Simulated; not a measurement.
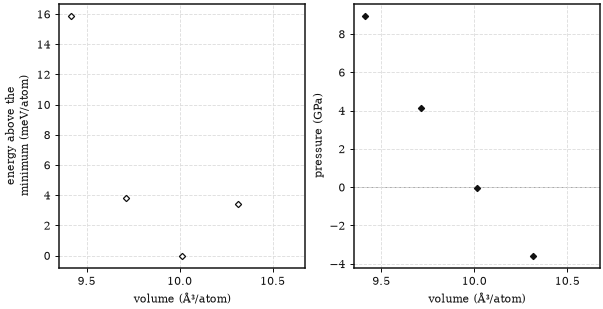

The figure shows the energy above the minimum and pressure against volume for MgO₂, space group R-3m (No. 166).

Cell as given: a = 3.911 Å, b = 3.911 Å, c = 3.911 Å, α = 47.77°, β = 47.77°, γ = 47.77°; 3 atoms.

Method: third-order Birch-Murnaghan fit to density functional energies at scaled volumes of the given relaxed cell, shape and atoms relaxed at each volume (as far as symmetry leaves them free); energies count from the fitted minimum; plane waves with PAW datasets, Γ-centred k mesh. Level: PBEsol, no spin polarisation.

- wave cutoff: 420 eV
- k mesh: 12×12×12
- occupations: Gaussian
- smearing width: 0.02 eV

The point at volume 10.615 Å³/atom is left out of the plot. What does the calculation give there?

| volume (Å³/atom) | energy above the minimum (meV/atom) | pressure (GPa) |
| --- | --- | --- |
| 10.615 | 13.1 | −6.61 |

Cost: 5 of the runs behind this (inputs of 3 atoms) took 18 to 31 s of wall time each (median 28 s), on 1 to 4 threads of Arm Neoverse N1 or Arm Neoverse V2. The hosts were shared with other jobs. The program was a development build.
